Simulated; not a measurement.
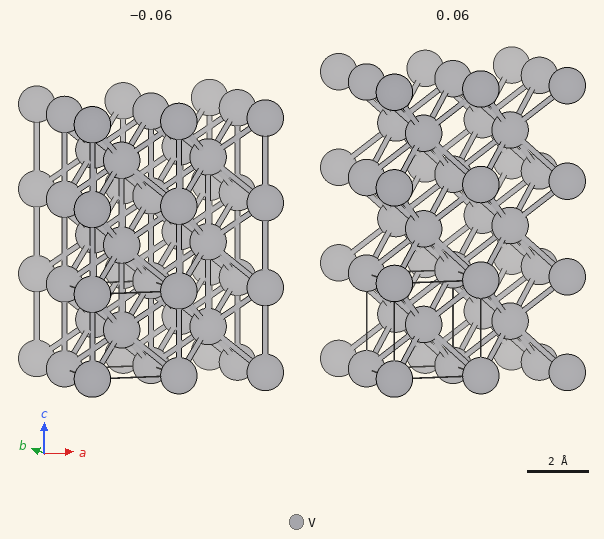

Solid V (set up in Im-3m), under strain along c alone (the other axes held, atoms fixed by symmetry), with energies (extrapolated to zero smearing) counted from the relaxed crystal, which is the row at zero. The picture shows the first and the last member. A ball-and-stick model of the cell of the calculation, repeated 2 × 2 × 3 with one cell outlined, seen slightly off an axis.

Computed with an electronic-structure code: DFT PBE, scalar-relativistic, plane waves, PAW. (plane-wave cutoff 420 eV; k-point mesh 18 × 18 × 18; occupations gaussian; smearing width 0.1 eV; no spin polarisation)

```json
{"strain": "−0.06", "energy (meV/atom)": "44.50", "a (Å)": "2.997", "c (Å)": "2.817"}
{"strain": "−0.04", "energy (meV/atom)": "19.23", "a (Å)": "2.997", "c (Å)": "2.877"}
{"strain": "−0.02", "energy (meV/atom)": "?", "a (Å)": "?", "c (Å)": "?"}
{"strain": "0.0", "energy (meV/atom)": "0.00", "a (Å)": "2.997", "c (Å)": "2.997"}
{"strain": "0.02", "energy (meV/atom)": "4.51", "a (Å)": "2.997", "c (Å)": "3.057"}
{"strain": "0.04", "energy (meV/atom)": "17.22", "a (Å)": "2.997", "c (Å)": "3.117"}
{"strain": "0.06", "energy (meV/atom)": "37.10", "a (Å)": "2.997", "c (Å)": "3.177"}
```

Fill in the missing row.

A parabola through three neighbouring rows (−0.06, −0.04, 0.0) gives, with Lagrange weights, (−0.3333)(44.50) + (1.0000)(19.23) + (0.3333)(0.00) = 4.40 meV/atom. The calculation gives 4.60 meV/atom (a = 2.997 Å, c = 2.937 Å). The estimate is 0.20 meV/atom too low. From the first member to the last: V–V 2.817 → 3.177 Å, V–V 2.545 → 2.649 Å.

The whole series:

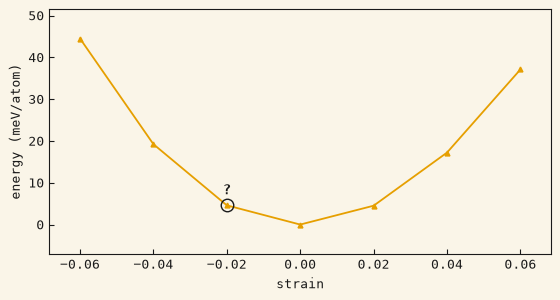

Whether another phase lies lower wasn't checked.

Timing: 7 of the runs behind this (PBE single point; inputs of 2 atoms) took 5.6 to 18 s of wall time each (median 12 s), on one thread of Arm Neoverse V1. Launch command: `dft run input.yaml --threads 1 --pin off --max-ram 2560MiB --backend cpu --events-out ev --progress --plain --runs-dir out`. The hosts were shared, so the times are rough. The program was a development build.
